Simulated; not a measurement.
**ScAl: 7 runs along one coordinate**

System: ScAl (R3m, 2 atoms in the cell).
Method: DFT PBEsol, scalar-relativistic, plane waves, PAW, no spin polarisation.

The 7 runs differ only in the geometry, by a shift of atoms along one path in a fixed cell. The shift s is measured from run 4: Sc1 moves along the Cartesian direction (0.58, 0.58, 0.58). The structure derives from a Materials Project entry.

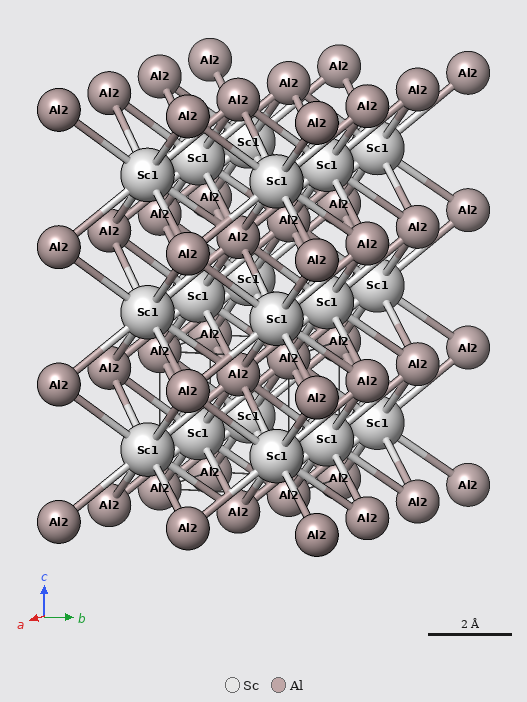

Figure 1. The structure of run 4 (ball-and-stick view of the cell of the calculation, repeated 3 × 2 × 3, seen slightly off an axis; atoms are numbered from 1 in the order of the input).

## Input of run 4
```yaml
crystal:
  lattice:
    - [3.37034897, 0.0, 0.0]
    - [0.0, 3.37034897, 0.0]
    - [0.0, 0.0, 3.37034897]
  atoms:
    - { symbol: Sc, position: [0.4871522888, 0.4871522888, 0.4871522888] }
    - { symbol: Al, position: [0.0, 0.0, 0.0] }
basis:
  ecutwfc: 420
kpoints:
  mp_grid: { grid: [14, 14, 14] }
hamiltonian:
  xc: pbesol
scf:
  occupations: { method: gaussian, width: 0.15 }
output:
  forces: true
  stress: true
  eigenvalues: true
```

Command:
```bash
dft run input.yaml --threads 1 --pin off --max-ram 2560MiB --backend cpu --events-out ev --progress --plain --runs-dir out
```

Run 2 differs from it as follows:
```diff
-    - { symbol: Sc, position: [0.4871522888, 0.4871522888, 0.4871522888] }
+    - { symbol: Sc, position: [0.4743045776, 0.4743045776, 0.4743045776] }
```

## Results, with one run withheld

```csv
run,shift s of Sc1 (Å),"free energy per atom, from the lowest run given (meV)",pressure (GPa),force along the path (eV/Å)
1,−0.1000,37.06,−0.95,0.880
2,−0.0750,?,?,?
3,−0.0500,18.36,−1.36,0.618
4,0.0000,6.08,−1.62,0.366
5,0.0250,2.28,−1.71,0.243
6,0.0500,0.00,−1.76,0.121
7,0.1750,11.44,−1.51,−0.491
```

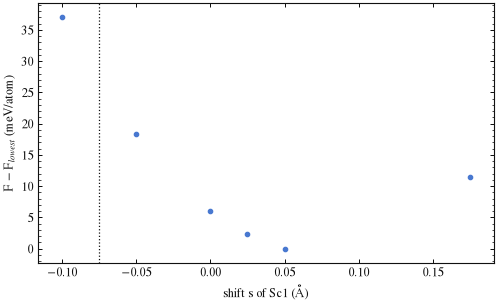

Figure 2. Free energy per atom of the runs given; the dotted line marks run 2.

What should run 2 give?

A cubic polynomial in the coordinate, fitted to the 6 runs given, misses them by at most 0.02 meV per atom. With x = s − 0.0167, it reads F = 3.3569 − 141.55 x + 1242.5 x² − 162.54 x³ (meV per atom). At run 2 it gives 26.91 meV per atom, and the run itself gives 26.89. The slope of the fit gives a force −dF/ds of 0.747 eV/Å along the path (summed over the atoms that move), and the printed forces give 0.747 eV/Å. The fit has its minimum at s = 0.0743 Å.

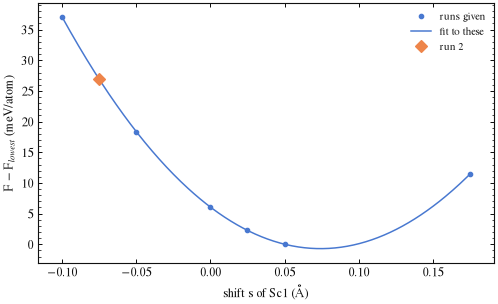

Figure 3. The fit and the withheld run.

## Output, shortened to warnings, some set-up lines, iterations and results (run 2)
```
Basis set: ecut = 420 eV, 739 PW (Γ), exchange–correlation on 48×48×48 points (8 copies of the dense FFT grid, shifted against one another)
Symmetry: 6 space group operations
k-points: 288 of 2744 (time reversal used)
Initial density: superposition of atomic densities (neutral atoms: chi_scale 0, normalization atom), corrected by the library's trained network
[...]
SCF iter   1: F=—  HF=-2636.796419 eV  |F-HF|=—  |Δ(HF+E_count)|=         —  Δρ=2.63e-3  dr2=3.83e-3  ethr=1.77e-3  ⟨swp⟩=5.0  Hψ=16704  notcnv=0
SCF iter   2: F=—  HF=-2636.795298 eV  |F-HF|=—  |Δ(HF+E_count)|=   1.12e-3  Δρ=1.62e-3  dr2=1.61e-3  ethr=2.74e-5  ⟨swp⟩=1.0  Hψ=5478  notcnv=0
SCF iter   3: F=—  HF=-2636.794760 eV  |F-HF|=—  |Δ(HF+E_count)|=   5.38e-4  Δρ=4.27e-4  dr2=9.92e-5  ethr=1.15e-5  ⟨swp⟩=2.0  Hψ=4041  notcnv=0
SCF iter   4: F=—  HF=-2636.794788 eV  |F-HF|=—  |Δ(HF+E_count)|=   2.72e-5  Δρ=1.43e-4  dr2=1.24e-5  ethr=7.09e-7  ⟨swp⟩=2.4  Hψ=4967  notcnv=0
SCF iter   5: F=—  HF=-2636.794784 eV  |F-HF|=—  |Δ(HF+E_count)|=   3.67e-6  Δρ=4.12e-5  dr2=7.89e-7  ethr=8.87e-8  ⟨swp⟩=2.6  Hψ=4677  notcnv=0
SCF iter   6: F=-2636.794784 eV  HF=-2636.794784 eV  |F-HF|=3.26e-8  |Δ(HF+E_count)|=   2.93e-7  Δρ=8.77e-6  dr2=3.91e-8  ethr=7.14e-10  ⟨swp⟩=5.0  Hψ=14571  notcnv=0
SCF 1 converged in 6 iterations: F = -2636.794784 eV  dr2 = 3.91e-8
SCF converged after 6 iterations
Free energy (F): -2636.794784 eV
Harris-Foulkes:  -2636.794784 eV  (|F-HF|=3.26e-8)
Internal energy: -2636.785646 eV  (E = F + TS)
E sigma→0 (E₀):  -2636.790215 eV
Entropy (-TS):   -0.009137 eV (-4.569 meV/atom)
Fermi energy:    9.536248 eV
--- Per-component energies (eV) ---
  E_band       = -151.254391
  E_kinetic    = 284.672776
  E_local      = -919.117205  (includes V_loc(G=0)·N_el)
  E_nonlocal   = 94.884381
  E_hartree    = 333.308686
  E_xc         = -143.133539
  E_vxc        = -158.231568  (∫ρ·V_xc dr)
  E_paw        = -1387.126853  (= ΣΔE_a)
  E_vpaw       = -120.074735  (= ΣTr[D̂ρ^β])
  E_aug_tail   = 0.000007  (compensation charges beyond the density's cutoff)
  E_ewald      = -900.422063
  E_core_change = 0.148164  (= ΣΔE_core)
  E_smearing   = -0.009137  (= −TS)
  E_closure    = -0.000000  (closes the sum)
  Σ components = -2636.794784   (vs F -2636.794784, Δ=0.00e0)
--- Forces (eV/Å), atoms counted from 1 ---
  atom   1  Sc     0.43136783     0.43136783     0.43136783
  atom   2  Al    -0.43135407    -0.43135407    -0.43135407
  max |Σ_I F_I| component: 1.38e-5 eV/Å
--- Stress (GPa, compression-positive) ---
       -1.170836       0.427702       0.427702
        0.427702      -1.170836       0.427702
        0.427702       0.427702      -1.170836
  P = ⅓ Tr σ = -1.1708 GPa (-11.708 kbar)
```

Run times: 7 timed runs behind this (PBEsol single point; inputs of 2 atoms) took 18 to 21 s of wall time each (median 19 s), on one thread of Intel Xeon at 2.5 GHz (Skylake/Cascade Lake). The hosts were shared with other jobs. The program was a development build.
